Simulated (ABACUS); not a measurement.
Geometry relaxation of V (part 1 of 3)

The run: geometry relaxation of V (1 atom in the cell). Method and program: Kohn-Sham DFT of a periodic cell, HCTH407, PseudoDojo NC SR 0.4.1 PBE standard, spin-polarised (ABACUS 3.10.1).

The structure derives from an entry of the Crystallography Open Database.

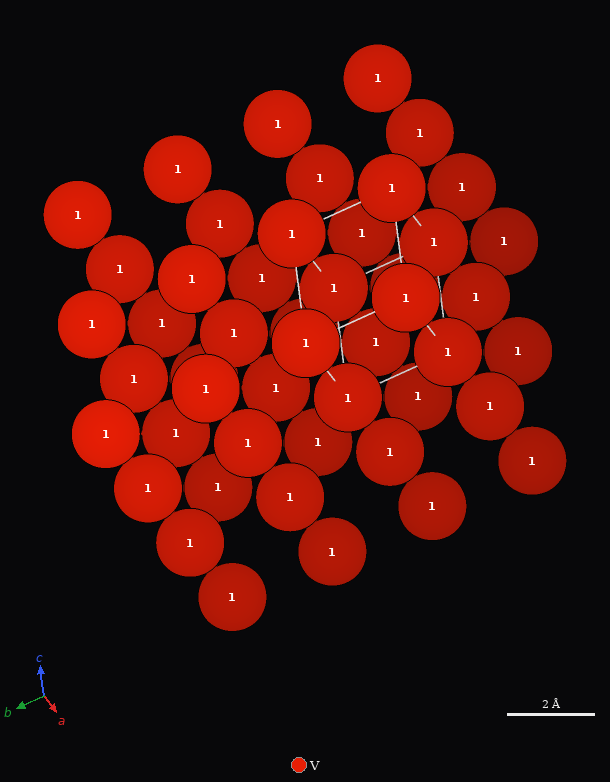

*The structure as given in the input (spheres-only view of the cell of the calculation, repeated 3 × 3 × 2, seen at an oblique angle; atoms are numbered from 1 in the order of the input).*

Summary

- outcome: converged
- space group (tolerance 0.01 Å): Im-3m (229)
- electrons treated: 13
- free energy: −2018.1885 eV
- Fermi energy: 16.454 eV
- gap on the k-point mesh: none (metallic)
- net moment of the cell: 0.00 μB
- integrated absolute moment: 0.00 μB
- pressure: 0.01 GPa
- final volume: 13.23 Å³
- largest force (length of the vector) at the end: under 0.001 eV/Å
- final cell: a = 2.580 Å, b = 2.580 Å, c = 2.580 Å, α = 109.47°, β = 109.47°, γ = 109.47°
- hardware: 4 threads of AMD EPYC (Zen 3), 64 GiB of memory available, shared host

Input
```
INPUT_PARAMETERS
suffix              V
calculation         cell-relax
basis_type          pw
pseudo_dir          ./
symmetry            1
dft_functional      GGA_XC_HCTH_407
ecutwfc             84
pseudo_rcut         10
nspin               2
nbands              12
ks_solver           dav
smearing_method     fd
smearing_sigma      0.00367493
scf_thr             1e-08
scf_nmax            100
mixing_type         broyden
mixing_beta         0.4
cal_force           1
cal_stress          1
relax_nmax          60
force_thr_ev        0.01
relax_method        cg
out_stru            1
stress_thr          0.5
kpar                4
```

File STRU
```
ATOMIC_SPECIES
V 50.9415 V.upf

LATTICE_CONSTANT
1.8897261246

LATTICE_VECTORS
-1.5143500000 1.5143500000 1.5143500000
1.5143500000 -1.5143500000 1.5143500000
1.5143500000 1.5143500000 -1.5143500000

ATOMIC_POSITIONS
Cartesian

V
0.0
1
0.0000000000 0.0000000000 0.0000000000 1 1 1 mag 2
```

File KPT
```
K_POINTS
0
Gamma
10 10 10 0 0 0
```

Launch command:
```bash
OMP_NUM_THREADS=1 mpirun -np 4 abacus > log
```

Log
```
ABACUS v3.10.1

               Atomic-orbital Based Ab-initio Computation at UStc

 ------------------------------------------------------------------------------------

 READING GENERAL INFORMATION
                           global_out_dir = OUT.V/
                           global_in_card = INPUT
                               pseudo_dir = ./
                              orbital_dir =
                                    DSIZE = 4
                                    GSIZE = 1

 READING UNITCELL INFORMATION
                                    ntype = 1
                  lattice constant (Bohr) = 1.88973
              lattice constant (Angstrom) = 1

 READING ATOM TYPE 1
                               atom label = V
                      L=0, number of zeta = 1
                      L=1, number of zeta = 1
                      L=2, number of zeta = 1
             number of atom for this type = 1
               magnetization of element 1 = 2

                        TOTAL ATOM NUMBER = 1
CARTESIAN COORDINATES ( UNIT =       1.889726124600 Bohr ).
    atom                   x                   y                   z     mag                  vx                  vy                  vz
tauc_V1            0.0000000000        0.0000000000        0.0000000000  2.0000        0.0000000000        0.0000000000        0.0000000000

                          Volume (Bohr^3) = 93.7423
                             Volume (A^3) = 13.8912

 Lattice vectors: (Cartesian coordinate: in unit of a_0)
             -1.51435            +1.51435            +1.51435
             +1.51435            -1.51435            +1.51435
             +1.51435            +1.51435            -1.51435
 Reciprocal vectors: (Cartesian coordinate: in unit of 2 pi/a_0)
                   +0           +0.330175           +0.330175
            +0.330175                  +0           +0.330175
            +0.330175           +0.330175                  +0
 The esolver type has been set to : ksdft_pw

                PAO radial cut off (Bohr) = 10

 Read in pseudopotential file is V.upf
                     pseudopotential type = NC
          exchange-correlation functional = PBE
                 nonlocal core correction = 1
                        valence electrons = 13
                                     lmax = 2
                           number of zeta = 4
                     number of projectors = 6
                           L of projector = 0
                           L of projector = 0
                           L of projector = 1
                           L of projector = 1
                           L of projector = 2
                           L of projector = 2
 XC functional updated to : GGA_XC_HCTH_407
          exchange-correlation functional = GGA_XC_HCTH_407
     initial pseudo atomic orbital number = 10
 The readin total magnetization is 2

 SETUP THE ELECTRONS NUMBER
             electron number of element V = 13
       total electron number of element V = 13
            AUTOSET number of electrons:  = 13
                           occupied bands = 7
                                   NBANDS = 12
                                   NLOCAL = 9

%%%%%%%%%%%%%%%%%%%%%%%%%%%%%%%%%%%%%%%%%%%%%%%%%%%%%%%%%%%%%%%%%%%%%%%%%%%%%%%%%%%%%%%%%%%%%%%%%%%%%%%%%%
 Warning: the number of valence electrons in pseudopotential > 5 for V: [Ar] 3d3 4s2
 Pseudopotentials with additional electrons can yield (more) accurate outcomes, but may be less efficient.
 If you're confident that your chosen pseudopotential is appropriate, you can safely ignore this warning.
%%%%%%%%%%%%%%%%%%%%%%%%%%%%%%%%%%%%%%%%%%%%%%%%%%%%%%%%%%%%%%%%%%%%%%%%%%%%%%%%%%%%%%%%%%%%%%%%%%%%%%%%%%

 SETUP THE PLANE WAVE BASIS
 energy cutoff for charge/potential (unit:Ry) = 336
            fft grid for charge/potential = [ 30, 30, 30 ]
                        fft grid division = [ 1, 1, 1 ]
        big fft grid for charge/potential = [ 30, 30, 30 ]
                                     nbxx = 27000
                                     nrxx = 27000

 SETUP PLANE WAVES FOR CHARGE/POTENTIAL
                    number of plane waves = 9861
                         number of sticks = 623

 PARALLEL PW FOR CHARGE/POTENTIAL
     PROC   COLUMNS(POT)             PW
        1            623           9861
 --------------- sum -------------------
        1            623           9861
                            number of |g| = 130
                                  max |g| = 30.3063
                                  min |g| = 0

----------- Double Check Mixing Parameters Begin ------------
mixing_type: broyden
mixing_beta: 0.4
mixing_gg0: 1
mixing_gg0_min: 0.1
mixing_beta_mag: 1.6
mixing_gg0_mag: 0
mixing_ndim: 8
----------- Double Check Mixing Parameters End ------------

 LATTICE VECTORS: (CARTESIAN COORDINATE: IN UNIT OF A0)
             -1.51435            +1.51435            +1.51435
             +1.51435            -1.51435            +1.51435
             +1.51435            +1.51435            -1.51435
                       right hand lattice = 1
                                   NORM_A = 2.62293
                                   NORM_B = 2.62293
                                   NORM_C = 2.62293
                           ALPHA (DEGREE) = 109.471
                           BETA  (DEGREE) = 109.471
                           GAMMA (DEGREE) = 109.471

 The lattice vectors have been changed (STRU_SIMPLE.cif)

(for optimal symmetric configuration:)
                             BRAVAIS TYPE = 2
                     BRAVAIS LATTICE NAME = 02. Cubic I (body-centered)
                                    ibrav = 2
                                    IBRAV = 2
                                  BRAVAIS = BODY CENTERED CUBIC
                       LATTICE CONSTANT A = 3.0287
Original cell was already a primitive cell.
                        ROTATION MATRICES = 48
              PURE POINT GROUP OPERATIONS = 48
                   SPACE GROUP OPERATIONS = 48
                              POINT GROUP = O_h
               POINT GROUP IN SPACE GROUP = O_h

 SETUP K-POINTS
                                    nspin = 2
                   Input type of k points = Monkhorst-Pack(Gamma)
                                   nkstot = 1000
                       right hand lattice = 1
(for reciprocal lattice: )
                             BRAVAIS TYPE = 3
                     BRAVAIS LATTICE NAME = 03. Cubic F (face-centered)
                                    ibrav = 3
                       right hand lattice = 1
(for k-lattice: )
                             BRAVAIS TYPE = 3
                     BRAVAIS LATTICE NAME = 03. Cubic F (face-centered)
                                    ibrav = 3
                       right hand lattice = 1
                        ROTATION MATRICES = 48
                               nkstot_ibz = 47
K-POINTS REDUCTION ACCORDING TO SYMMETRY
     IBZ    DIRECT_X    DIRECT_Y    DIRECT_Z  WEIGHT  ibz2bz
       1  0.00000000  0.00000000  0.00000000  0.0010       0
       2 -0.10000000  0.10000000  0.00000000  0.0120       1
       3 -0.20000000  0.20000000  0.00000000  0.0120       2
       4 -0.30000000  0.30000000  0.00000000  0.0120       3
       5 -0.40000000  0.40000000  0.00000000  0.0120       4
       6  0.50000000  0.50000000  0.00000000  0.0060       5
       7  0.10000000  0.10000000 -0.20000000  0.0240      11
       8 -0.10000000 -0.20000000  0.30000000  0.0480      12
       9 -0.40000000  0.30000000  0.10000000  0.0480      13
      10  0.50000000  0.40000000  0.10000000  0.0480      14
      11 -0.20000000 -0.20000000  0.40000000  0.0240      22
      12  0.50000000  0.30000000  0.20000000  0.0480      23
      13  0.40000000  0.40000000  0.20000000  0.0240      24
      14  0.40000000  0.30000000  0.30000000  0.0240      33
      15 -0.10000000 -0.10000000  0.30000000  0.0080     111
      16 -0.10000000 -0.20000000  0.40000000  0.0240     112
      17  0.50000000  0.30000000  0.10000000  0.0240     113
      18  0.40000000  0.40000000  0.10000000  0.0120     114
      19 -0.10000000  0.10000000  0.10000000  0.0060     119
      20  0.50000000  0.20000000  0.20000000  0.0240     122
      21  0.40000000  0.30000000  0.20000000  0.0480     123
      22 -0.20000000  0.20000000  0.10000000  0.0240     128
      23  0.30000000  0.30000000  0.30000000  0.0080     133
      24 -0.30000000  0.30000000  0.10000000  0.0240     137
      25 -0.30000000  0.20000000  0.20000000  0.0240     138
      26 -0.40000000  0.40000000  0.10000000  0.0240     146
      27 -0.40000000  0.30000000  0.20000000  0.0480     147
      28  0.50000000  0.50000000  0.10000000  0.0120     155
      29  0.50000000  0.40000000  0.20000000  0.0480     156
      30  0.50000000  0.30000000  0.30000000  0.0240     157
[... 17 further k points ...]

                               nkstot now = 47
[... K-POINTS DIRECT COORDINATES: 47 rows ...]

           k-point number in this process = 12
       minimum distributed K point number = 11
[... stars of the k points ...]
                             nks(nspin=2) = 24
                          nkstot(nspin=2) = 94

[... K-POINTS CARTESIAN COORDINATES: 24 rows ...]

[... K-POINTS DIRECT COORDINATES: 24 rows ...]

 SETUP PLANE WAVES FOR WAVE FUNCTIONS
     energy cutoff for wavefunc (unit:Ry) = 84
              fft grid for wave functions = [ 30, 30, 30 ]
                    number of plane waves = 1865
                         number of sticks = 205

 PARALLEL PW FOR WAVE FUNCTIONS
     PROC   COLUMNS(POT)             PW
        1            205           1865
 --------------- sum -------------------
        1            205           1865

 SETUP NONLOCAL PSEUDOPOTENTIALS IN PLANE WAVE BASIS
 V non-local projectors:
 projector 1 L=0
 projector 2 L=0
 projector 3 L=1
 projector 4 L=1
 projector 5 L=2
 projector 6 L=2
      TOTAL NUMBER OF NONLOCAL PROJECTORS = 18

 Init Non-Local PseudoPotential table :
 Init Non-Local-Pseudopotential done.

                                     npwx = 1232

 Make real space PAO into reciprocal space.
       max mesh points in Pseudopotential = 1001
     dq(describe PAO in reciprocal space) = 0.01
                                    max q = 1841

 number of pseudo atomic orbitals for V is 4
WARNING: norm of atomic wavefunction # 3 of atomic type V is 0.999996, renormalized
WARNING: norm of atomic wavefunction # 4 of atomic type V is 0.999746, renormalized

 -------------------------------------------
 STEP OF RELAXATION : 1
 -------------------------------------------
                                 init_chg = atomic

 PW ALGORITHM --------------- ION=   1  ELEC=   1--------------------------------
 Notice: Threshold on eigenvalues was too large.
 hsover_error=0.13 > DRHO=0.0494072
 Origin diag ethr = 0.01
 New diag ethr = 0.000380055
          total magnetism (Bohr mag/cell) = 0.999673
       absolute magnetism (Bohr mag/cell) = 0.999683
                        nelec for spin up = 6.99984
                      nelec for spin down = 6.00016

 Density error is 0.0500562951786
                          Error Threshold = 0.000380055308226
----------------------------------------------------------
     Energy           Rydberg                 eV
----------------------------------------------------------
 E_KohnSham     -148.3100496768      -2017.8617462679
 E_Harris       -149.5111776241      -2034.2039303777
 E_Fermi        1.2103635166         16.4678404775
----------------------------------------------------------

 PW ALGORITHM --------------- ION=   1  ELEC=   2--------------------------------
          total magnetism (Bohr mag/cell) = 0.376493287386
       absolute magnetism (Bohr mag/cell) = 0.379813903723
                        nelec for spin up = 6.68824664369
                      nelec for spin down = 6.31175335631

 Density error is 0.00372899371545
                          Error Threshold = 0.000385048424451
```
